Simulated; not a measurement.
## Geometry relaxation, with input and output: C (part 4 of 4)

The same run, continued: C (slab, 25 atoms in the cell); DFT PBE+D3(BJ), scalar-relativistic, plane waves, PAW, spin-polarised; cutoff 420 eV, 6×6×1 k-mesh, Gaussian smearing of 0.05 eV, collinear spins. The structure derives from an entry of the Crystallography Open Database. The input holds or restrains some coordinates. It belongs to a series of runs on one base structure; here: C put at a hollow C-C site.

Trajectory as extended XYZ, continued:
```
25
Lattice="4.9301 0.0000 0.0000 -2.4650 4.2696 0.0000 0.0000 0.0000 25.6987" Properties=species:S:1:pos:R:3:forces:R:3 step=5 energy=-6268.52042
C     2.4651    2.8464    8.5000    0.0000   0.0000  -0.0137
C     3.6976    0.7116    8.5000   -0.0005  -0.0003  -0.0150
C     0.0000    2.8464    8.5000    0.0000   0.0006  -0.0150
C     1.2325    0.7116    8.5000    0.0005  -0.0003  -0.0150
C     2.4651    1.4232    8.5016    0.0000  -0.0005  -0.0366
C     1.2325    3.5580    8.5016   -0.0004   0.0003  -0.0366
C     0.0000    1.4232    8.5016    0.0000   0.0000  -0.0384
C    -1.2325    3.5580    8.5016    0.0004   0.0003  -0.0366
C    -1.2326    3.5580   11.7487    0.0100   0.0058  -0.0221
C     0.0000    1.4232   11.7355    0.0000   0.0000   0.1026
C     1.2326    3.5580   11.7487   -0.0100   0.0058  -0.0221
C     2.4651    1.4232   11.7487    0.0000  -0.0116  -0.0221
C    -1.2326    2.1348   11.7430    0.0098  -0.0057   0.0747
C     0.0000   -0.0001   11.7430    0.0000   0.0113   0.0747
C     1.2326    2.1348   11.7430   -0.0098  -0.0057   0.0747
C     2.4651    0.0000   11.7503    0.0000   0.0000   0.0124
C     2.4651    0.0000   15.3574    0.0000   0.0000  -1.1358
C     1.2274    2.1318   15.1797    1.0579   0.6108  -0.0509
C     0.0000    0.0059   15.1797    0.0000  -1.2215  -0.0509
C    -1.2274    2.1318   15.1797   -1.0579   0.6108  -0.0509
C     0.0000    2.8406   15.1796    0.0000   1.2359  -0.0157
C     1.2275    0.7145   15.1796    1.0703  -0.6179  -0.0157
C     2.4651    2.8464   15.3534    0.0000   0.0000  -1.1123
C     3.7026    0.7145   15.1796   -1.0703  -0.6179  -0.0157
C     0.0000    1.4232   16.5193    0.0000   0.0000   2.3813
25
Lattice="4.9301 0.0000 0.0000 -2.4650 4.2696 0.0000 0.0000 0.0000 25.6987" Properties=species:S:1:pos:R:3:forces:R:3 step=9 energy=-6269.07233
C     2.4651    2.8464    8.5000    0.0000   0.0000   0.0100
C     3.6976    0.7116    8.5000   -0.0001   0.0000   0.0109
C     0.0000    2.8464    8.5000    0.0000   0.0001   0.0109
C     1.2325    0.7116    8.5000    0.0001   0.0000   0.0109
C     2.4651    1.4232    8.5016    0.0000   0.0001  -0.0176
C     1.2325    3.5580    8.5016    0.0001   0.0000  -0.0176
C     0.0000    1.4232    8.5016    0.0000   0.0000  -0.0165
C    -1.2325    3.5580    8.5016   -0.0001   0.0000  -0.0176
C    -1.2323    3.5581   11.8468   -0.0025  -0.0015   0.0212
C     0.0000    1.4232   11.8547    0.0000   0.0000  -0.0668
C     1.2323    3.5581   11.8468    0.0025  -0.0015   0.0212
C     2.4651    1.4230   11.8468    0.0000   0.0029   0.0212
C    -1.2325    2.1348   11.8515   -0.0029   0.0017  -0.0069
C     0.0000    0.0000   11.8515    0.0000  -0.0033  -0.0069
C     1.2325    2.1348   11.8515    0.0029   0.0017  -0.0069
C     2.4651    0.0000   11.8437    0.0000   0.0000   0.0262
C     2.4651    0.0000   15.2527    0.0000   0.0000  -0.1994
C     1.2372    2.1375   15.2276   -0.0102  -0.0059   0.0347
C     0.0000   -0.0054   15.2276    0.0000   0.0118   0.0347
C    -1.2372    2.1375   15.2276    0.0102  -0.0059   0.0347
C     0.0000    2.8518   15.2302    0.0000  -0.0112   0.0383
C     1.2372    0.7089   15.2302   -0.0097   0.0056   0.0383
C     2.4651    2.8464   15.2459    0.0000   0.0000  -0.1803
C     3.6929    0.7089   15.2302    0.0097   0.0056   0.0383
C     0.0000    1.4232   16.8578    0.0000   0.0000   0.1837
25
Lattice="4.9301 0.0000 0.0000 -2.4650 4.2696 0.0000 0.0000 0.0000 25.6987" Properties=species:S:1:pos:R:3:forces:R:3 step=13 energy=-6269.07816
C     2.4651    2.8464    8.5000    0.0000   0.0000   0.0169
C     3.6976    0.7116    8.5000   -0.0002  -0.0001   0.0175
C     0.0000    2.8464    8.5000    0.0000   0.0003   0.0175
C     1.2325    0.7116    8.5000    0.0002  -0.0001   0.0175
C     2.4651    1.4232    8.5016    0.0000   0.0000  -0.0125
C     1.2325    3.5580    8.5016    0.0000   0.0000  -0.0125
C     0.0000    1.4232    8.5016    0.0000   0.0000  -0.0121
C    -1.2325    3.5580    8.5016    0.0000   0.0000  -0.0125
C    -1.2323    3.5581   11.8837   -0.0013  -0.0008  -0.0035
C     0.0000    1.4232   11.8849    0.0000   0.0000  -0.0150
C     1.2323    3.5581   11.8837    0.0013  -0.0008  -0.0035
C     2.4651    1.4230   11.8837    0.0000   0.0015  -0.0035
C    -1.2325    2.1348   11.8856   -0.0024   0.0014  -0.0046
C     0.0000    0.0000   11.8856    0.0000  -0.0027  -0.0046
C     1.2325    2.1348   11.8856    0.0024   0.0014  -0.0046
C     2.4651    0.0000   11.8827    0.0000   0.0000  -0.0157
C     2.4651    0.0000   15.2659    0.0000   0.0000  -0.0224
C     1.2368    2.1373   15.2610   -0.0149  -0.0086   0.0074
C     0.0000   -0.0050   15.2610    0.0000   0.0172   0.0074
C    -1.2368    2.1373   15.2610    0.0149  -0.0086   0.0074
C     0.0000    2.8514   15.2630    0.0000  -0.0144   0.0100
C     1.2368    0.7091   15.2630   -0.0125   0.0072   0.0100
C     2.4651    2.8464   15.2613    0.0000   0.0000  -0.0219
C     3.6933    0.7091   15.2630    0.0125   0.0072   0.0100
C     0.0000    1.4232   16.9052    0.0000   0.0000   0.0272
```

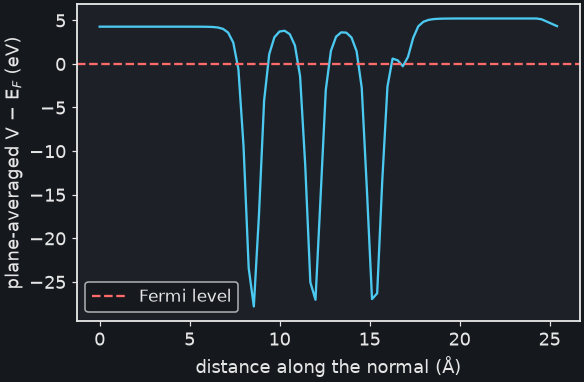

Fig. 1: Plane average of the electrostatic potential energy of an electron across the cell, from the Fermi level. The vacuum level lies 5.21 eV above the Fermi level on the upper side and 4.27 eV on the lower.

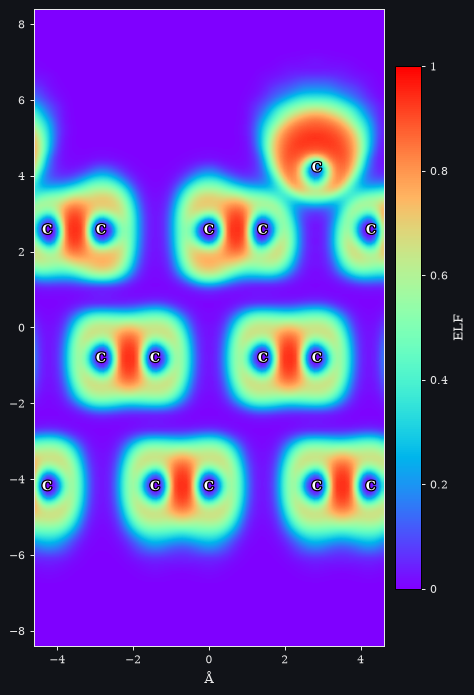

Fig. 2: Electron localisation function on the (110) plane of the calculation cell, a cut from vacuum to vacuum. In a PAW calculation such maps are meaningful between the atoms, not at the nuclei.

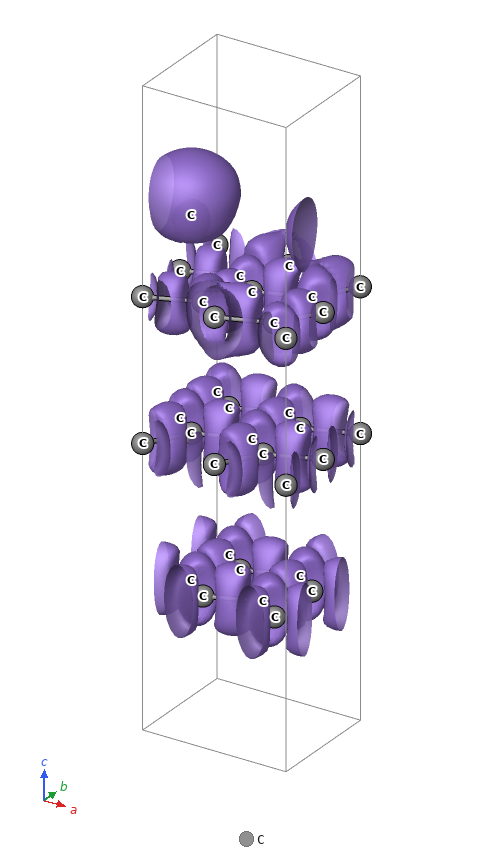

Fig. 3: Isosurface of the ELF at 0.7 (purple), seen slightly off an axis. Core shells and regions of very low density are left out. Sticks mark near contacts. Profiles from the grid: C–C (1.42 Å): the ELF peaks at about 0.95 between the atoms, which marks a shared electron pair.

Results in brief:

```csv
quantity,value
outcome,converged under the restraints of the input
electrons treated,100
free energy,−6269.0782 eV
"work function, top face",5.21 eV
"work function, bottom face",4.27 eV
Fermi energy,0.111 eV
gap on the k-point mesh,none (metallic)
net moment of the cell,0.00 μB
integrated absolute moment,0.00 μB
final volume,540.95 Å³
work function (upper face),5.21 eV
"largest force (length of the vector) at the end, held atoms and coordinates included",0.027 eV/Å
hardware,"4 threads of Arm Neoverse V2, 24 GiB of memory available, shared host"
wall time,6.6 min (CPU time 26 min)
peak memory,1.4 GiB
```

The electronic state found may not be the lowest one. Notes on the run: starting moments were lost or changed; the exchange-correlation potential is rough where the density is thin.
